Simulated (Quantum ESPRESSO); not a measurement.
## Electronic-structure run, with input and output: MnH₂O₂ (part 1 of 2)

MnH₂O₂ (5 atoms in the cell), computed with Kohn-Sham DFT of a periodic cell, LDA, GBRV 1.5 LDA, spin-polarised (Quantum ESPRESSO 7.5).

The structure derives from an entry of the Crystallography Open Database.

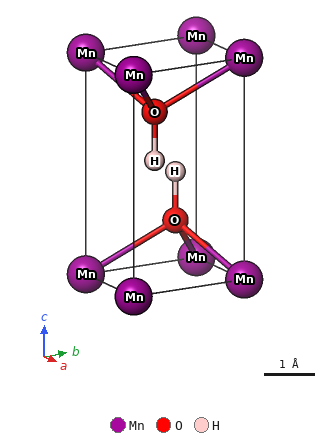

Fig. 1: The structure as given in the input (ball-and-stick view of the cell of the calculation, seen slightly off an axis). Near neighbours in the crystal (not all of them lie inside the picture): Mn has 6 O at 2.13 Å; O has 1 H at 0.99 Å and 3 Mn at 2.13 Å; H has 1 O at 0.99 Å.

Input file
```
&CONTROL
  calculation = 'scf'
  prefix = 'pwscf'
  outdir = './tmp'
  pseudo_dir = './pseudo'
  tprnfor = .true.
  tstress = .true.
  disk_io = 'low'
/
&SYSTEM
  ibrav = 0
  celldm(1) = 8
  nat = 5
  ntyp = 3
  ecutwfc = 45
  ecutrho = 360
  nbnd = 25
  occupations = 'smearing'
  smearing = 'fd'
  degauss = 0.00367493
  nspin = 2
  starting_magnetization(1) = 0.2667
  starting_magnetization(2) = 0
  starting_magnetization(3) = 0
/
&ELECTRONS
  conv_thr = 1d-09
  electron_maxstep = 120
  mixing_beta = 0.3
/
ATOMIC_SPECIES
Mn    54.9380 mn_lda_v1.5.uspp.F.UPF
O     15.9990 o_lda_v1.2.uspp.F.UPF
H      1.0080 h_lda_v1.4.uspp.F.UPF
CELL_PARAMETERS alat
  0.7677012381292   0.0000000000000   0.0000000000000
 -0.3838506190646   0.6648487747368   0.0000000000000
  0.0000000000000   0.0000000000000   1.0582466297904
ATOMIC_POSITIONS crystal
Mn     0.0000000000    0.0000000000    0.0000000000
O      0.6666666667    0.3333333333    0.7740000000
O      0.3333333333    0.6666666667    0.2260000000
H      0.6666666667    0.3333333333    0.5540000000
H      0.3333333333    0.6666666667    0.4460000000
K_POINTS automatic
9 9 6 0 0 0
```

File bands.in
```
&CONTROL
  calculation = 'bands'
  prefix = 'pwscf'
  outdir = './tmp'
  pseudo_dir = './pseudo'
  disk_io = 'low'
  verbosity = 'high'
/
&SYSTEM
  ibrav = 0
  celldm(1) = 8
  nat = 5
  ntyp = 3
  ecutwfc = 45
  ecutrho = 360
  nbnd = 25
  occupations = 'smearing'
  smearing = 'fd'
  degauss = 0.00367493
  nspin = 2
  starting_magnetization(1) = 0.2667
  starting_magnetization(2) = 0
  starting_magnetization(3) = 0
/
&ELECTRONS
  conv_thr = 1d-08
  electron_maxstep = 120
  mixing_beta = 0.3
  diago_full_acc = .true.
  startingwfc = 'random'
/
ATOMIC_SPECIES
Mn    54.9380 mn_lda_v1.5.uspp.F.UPF
O     15.9990 o_lda_v1.2.uspp.F.UPF
H      1.0080 h_lda_v1.4.uspp.F.UPF
CELL_PARAMETERS alat
  0.7677012381292   0.0000000000000   0.0000000000000
 -0.3838506190646   0.6648487747368   0.0000000000000
  0.0000000000000   0.0000000000000   1.0582466297904
ATOMIC_POSITIONS crystal
Mn     0.0000000000    0.0000000000    0.0000000000
O      0.6666666667    0.3333333333    0.7740000000
O      0.3333333333    0.6666666667    0.2260000000
H      0.6666666667    0.3333333333    0.5540000000
H      0.3333333333    0.6666666667    0.4460000000
K_POINTS crystal
60
 0.0000000000  0.0000000000  0.0000000000 1
 0.0714285714  0.0000000000  0.0000000000 1
 0.1428571429  0.0000000000  0.0000000000 1
 0.2142857143  0.0000000000  0.0000000000 1
 0.2857142857  0.0000000000  0.0000000000 1
 0.3571428571  0.0000000000  0.0000000000 1
 0.4285714286  0.0000000000  0.0000000000 1
 0.5000000000  0.0000000000  0.0000000000 1
 0.4583333333  0.0833333333  0.0000000000 1
 0.4166666667  0.1666666667  0.0000000000 1
 0.3750000000  0.2500000000  0.0000000000 1
 0.3333333333  0.3333333333  0.0000000000 1
 0.2962962963  0.2962962963  0.0000000000 1
 0.2592592593  0.2592592593  0.0000000000 1
 0.2222222222  0.2222222222  0.0000000000 1
 0.1851851852  0.1851851852  0.0000000000 1
 0.1481481481  0.1481481481  0.0000000000 1
 0.1111111111  0.1111111111  0.0000000000 1
 0.0740740741  0.0740740741  0.0000000000 1
 0.0370370370  0.0370370370  0.0000000000 1
 0.0000000000  0.0000000000  0.0000000000 1
 0.0000000000  0.0000000000  0.1250000000 1
 0.0000000000  0.0000000000  0.2500000000 1
 0.0000000000  0.0000000000  0.3750000000 1
 0.0000000000  0.0000000000  0.5000000000 1
 0.0625000000  0.0000000000  0.5000000000 1
 0.1250000000  0.0000000000  0.5000000000 1
 0.1875000000  0.0000000000  0.5000000000 1
 0.2500000000  0.0000000000  0.5000000000 1
 0.3125000000  0.0000000000  0.5000000000 1
 0.3750000000  0.0000000000  0.5000000000 1
 0.4375000000  0.0000000000  0.5000000000 1
 0.5000000000  0.0000000000  0.5000000000 1
 0.4583333333  0.0833333333  0.5000000000 1
 0.4166666667  0.1666666667  0.5000000000 1
 0.3750000000  0.2500000000  0.5000000000 1
 0.3333333333  0.3333333333  0.5000000000 1
 0.3000000000  0.3000000000  0.5000000000 1
 0.2666666667  0.2666666667  0.5000000000 1
 0.2333333333  0.2333333333  0.5000000000 1
 0.2000000000  0.2000000000  0.5000000000 1
 0.1666666667  0.1666666667  0.5000000000 1
 0.1333333333  0.1333333333  0.5000000000 1
 0.1000000000  0.1000000000  0.5000000000 1
 0.0666666667  0.0666666667  0.5000000000 1
 0.0333333333  0.0333333333  0.5000000000 1
 0.0000000000  0.0000000000  0.5000000000 1
 0.5000000000  0.0000000000  0.5000000000 1
 0.5000000000  0.0000000000  0.4000000000 1
 0.5000000000  0.0000000000  0.3000000000 1
 0.5000000000  0.0000000000  0.2000000000 1
 0.5000000000  0.0000000000  0.1000000000 1
 0.5000000000  0.0000000000  0.0000000000 1
 0.3333333333  0.3333333333  0.0000000000 1
 0.3333333333  0.3333333333  0.0833333333 1
 0.3333333333  0.3333333333  0.1666666667 1
 0.3333333333  0.3333333333  0.2500000000 1
 0.3333333333  0.3333333333  0.3333333333 1
 0.3333333333  0.3333333333  0.4166666667 1
 0.3333333333  0.3333333333  0.5000000000 1
```

Launch command:
```bash
OMP_NUM_THREADS=1 mpirun -n 2 pw.x -nk 2 -in pw.in > pw.out
OMP_NUM_THREADS=1 mpirun -n 2 pw.x -nk 2 -in bands.in > bands.out
```

Output
```
This program is part of the open-source Quantum ESPRESSO suite
     for quantum simulation of materials; please cite
         "P. Giannozzi et al., J. Phys.:Condens. Matter 21 395502 (2009);
         "P. Giannozzi et al., J. Phys.:Condens. Matter 29 465901 (2017);
         "P. Giannozzi et al., J. Chem. Phys. 152 154105 (2020);
          URL
     in publications or presentations arising from this work. More details at

     Message from routine setup:
     using ibrav=0 with symmetry is DISCOURAGED, use correct ibrav instead

     K-points division:     npool     =       2
     Subspace diagonalization in iterative solution of the eigenvalue problem:
     a serial algorithm will be used

     G-vector sticks info
     --------------------
     sticks:   dense  smooth     PW     G-vecs:    dense   smooth      PW
     Sum         931     463    151                31893    11251    1947

     Using Slab Decomposition

     bravais-lattice index     =            0
     lattice parameter (alat)  =       8.0000  a.u.
     unit-cell volume          =     276.5489 (a.u.)^3
     number of atoms/cell      =            5
     number of atomic types    =            3
     number of electrons       =        29.00
     number of Kohn-Sham states=           25
     kinetic-energy cutoff     =      45.0000  Ry
     charge density cutoff     =     360.0000  Ry
     scf convergence threshold =      1.0E-09
     mixing beta               =       0.3000
     number of iterations used =            8  plain     mixing
     Exchange-correlation=  SLA  PZ   NOGX NOGC
                           (   1   1   0   0   0   0   0)

     celldm(1)=   8.000000  celldm(2)=   0.000000  celldm(3)=   0.000000
     celldm(4)=   0.000000  celldm(5)=   0.000000  celldm(6)=   0.000000

     crystal axes: (cart. coord. in units of alat)
               a(1) = (   0.767701   0.000000   0.000000 )
               a(2) = (  -0.383851   0.664849   0.000000 )
               a(3) = (   0.000000   0.000000   1.058247 )

     reciprocal axes: (cart. coord. in units 2 pi/alat)
               b(1) = (  1.302590  0.752051 -0.000000 )
               b(2) = (  0.000000  1.504101  0.000000 )
               b(3) = (  0.000000 -0.000000  0.944959 )

     PseudoPot. # 1 for Mn read from file:
     mn_lda_v1.5.uspp.F.UPF
     Pseudo is Ultrasoft + core correction, Zval = 15.0
     Generated by new atomic code, or converted to UPF format
     Using radial grid of  859 points,  6 beta functions with:
                l(1) =   0
                l(2) =   0
                l(3) =   1
                l(4) =   1
                l(5) =   2
                l(6) =   2
     Q(r) pseudized with  8 coefficients,  rinner =    0.950   0.950   0.950
                                                       0.950   0.950

     PseudoPot. # 2 for O  read from file:
     o_lda_v1.2.uspp.F.UPF
     Pseudo is Ultrasoft + core correction, Zval =  6.0
     Generated by new atomic code, or converted to UPF format
     Using radial grid of  737 points,  5 beta functions with:
                l(1) =   0
                l(2) =   0
                l(3) =   1
                l(4) =   1
                l(5) =   2
     Q(r) pseudized with  8 coefficients,  rinner =    0.900   0.900   0.900
                                                       0.900   0.900

     PseudoPot. # 3 for H  read from file:
     h_lda_v1.4.uspp.F.UPF
     Pseudo is Ultrasoft, Zval =  1.0
     Generated by new atomic code, or converted to UPF format
     Using radial grid of  615 points,  2 beta functions with:
                l(1) =   0
                l(2) =   0
     Q(r) pseudized with  8 coefficients,  rinner =    0.700

     atomic species   valence    mass     pseudopotential
     Mn               15.00    54.93800     Mn( 1.00)
     O                 6.00    15.99900     O ( 1.00)
     H                 1.00     1.00800     H ( 1.00)

     Starting magnetic structure
     atomic species   magnetization
     Mn              0.267
     O               0.000
     H               0.000

     12 Sym. Ops., with inversion, found

   Cartesian axes

     site n.     atom                  positions (alat units)
         1        Mn     tau(   1) = (   0.0000000   0.0000000   0.0000000  )
         2        O      tau(   2) = (   0.3838506   0.2216163   0.8190829  )
         3        O      tau(   3) = (  -0.0000000   0.4432325   0.2391637  )
         4        H      tau(   4) = (   0.3838506   0.2216163   0.5862686  )
         5        H      tau(   5) = (  -0.0000000   0.4432325   0.4719780  )

     number of k points=    62  Fermi-Dirac smearing, width (Ry)=  0.0037
                       cart. coord. in units 2pi/alat
        k(    1) = (   0.0000000   0.0000000   0.0000000), wk =   0.0020576
        k(    2) = (   0.0000000   0.0000000   0.1574932), wk =   0.0041152
        k(    3) = (   0.0000000   0.0000000   0.3149864), wk =   0.0041152
        k(    4) = (   0.0000000   0.0000000  -0.4724797), wk =   0.0020576
        k(    5) = (   0.0000000   0.1671224   0.0000000), wk =   0.0123457
        k(    6) = (   0.0000000   0.1671224   0.1574932), wk =   0.0123457
        k(    7) = (   0.0000000   0.1671224   0.3149864), wk =   0.0123457
        k(    8) = (   0.0000000   0.1671224  -0.4724797), wk =   0.0123457
        k(    9) = (   0.0000000   0.3342448   0.0000000), wk =   0.0123457
        k(   10) = (   0.0000000   0.3342448   0.1574932), wk =   0.0123457
        k(   11) = (   0.0000000   0.3342448   0.3149864), wk =   0.0123457
        k(   12) = (   0.0000000   0.3342448  -0.4724797), wk =   0.0123457
        k(   13) = (   0.0000000   0.5013671   0.0000000), wk =   0.0123457
        k(   14) = (   0.0000000   0.5013671   0.1574932), wk =   0.0123457
        k(   15) = (   0.0000000   0.5013671   0.3149864), wk =   0.0123457
        k(   16) = (   0.0000000   0.5013671  -0.4724797), wk =   0.0123457
        k(   17) = (   0.0000000   0.6684895   0.0000000), wk =   0.0123457
        k(   18) = (   0.0000000   0.6684895   0.1574932), wk =   0.0123457
        k(   19) = (   0.0000000   0.6684895   0.3149864), wk =   0.0123457
        k(   20) = (   0.0000000   0.6684895  -0.4724797), wk =   0.0123457
        k(   21) = (   0.1447322   0.2506836   0.0000000), wk =   0.0123457
        k(   22) = (   0.1447322   0.2506836   0.1574932), wk =   0.0246914
        k(   23) = (   0.1447322   0.2506836   0.3149864), wk =   0.0246914
        k(   24) = (   0.1447322   0.2506836  -0.4724797), wk =   0.0123457
        k(   25) = (   0.1447322   0.4178060   0.0000000), wk =   0.0246914
        k(   26) = (   0.1447322   0.4178060   0.1574932), wk =   0.0246914
        k(   27) = (   0.1447322   0.4178060   0.3149864), wk =   0.0246914
        k(   28) = (   0.1447322   0.4178060  -0.4724797), wk =   0.0246914
        k(   29) = (   0.1447322   0.5849283   0.0000000), wk =   0.0246914
        k(   30) = (   0.1447322   0.5849283   0.1574932), wk =   0.0246914
        k(   31) = (   0.1447322   0.5849283   0.3149864), wk =   0.0246914
        k(   32) = (   0.1447322   0.5849283  -0.4724797), wk =   0.0246914
        k(   33) = (   0.1447322   0.7520507   0.0000000), wk =   0.0123457
        k(   34) = (   0.1447322   0.7520507   0.1574932), wk =   0.0246914
        k(   35) = (   0.1447322   0.7520507   0.3149864), wk =   0.0246914
        k(   36) = (   0.1447322   0.7520507  -0.4724797), wk =   0.0123457
        k(   37) = (   0.2894645   0.5013671   0.0000000), wk =   0.0123457
        k(   38) = (   0.2894645   0.5013671   0.1574932), wk =   0.0246914
        k(   39) = (   0.2894645   0.5013671   0.3149864), wk =   0.0246914
        k(   40) = (   0.2894645   0.5013671  -0.4724797), wk =   0.0123457
        k(   41) = (   0.2894645   0.6684895   0.0000000), wk =   0.0246914
        k(   42) = (   0.2894645   0.6684895   0.1574932), wk =   0.0246914
        k(   43) = (   0.2894645   0.6684895   0.3149864), wk =   0.0246914
        k(   44) = (   0.2894645   0.6684895  -0.4724797), wk =   0.0246914
        k(   45) = (   0.4341967   0.7520507   0.0000000), wk =   0.0041152
        k(   46) = (   0.4341967   0.7520507   0.1574932), wk =   0.0082305
        k(   47) = (   0.4341967   0.7520507   0.3149864), wk =   0.0082305
        k(   48) = (   0.4341967   0.7520507  -0.4724797), wk =   0.0041152
        k(   49) = (   0.0000000   0.1671224  -0.1574932), wk =   0.0123457
        k(   50) = (   0.0000000   0.1671224  -0.3149864), wk =   0.0123457
```

The LDA band structure behind this (5 atoms in its input) needed 79 s on 2 MPI ranks of Arm Neoverse V1. The host was shared with other jobs.
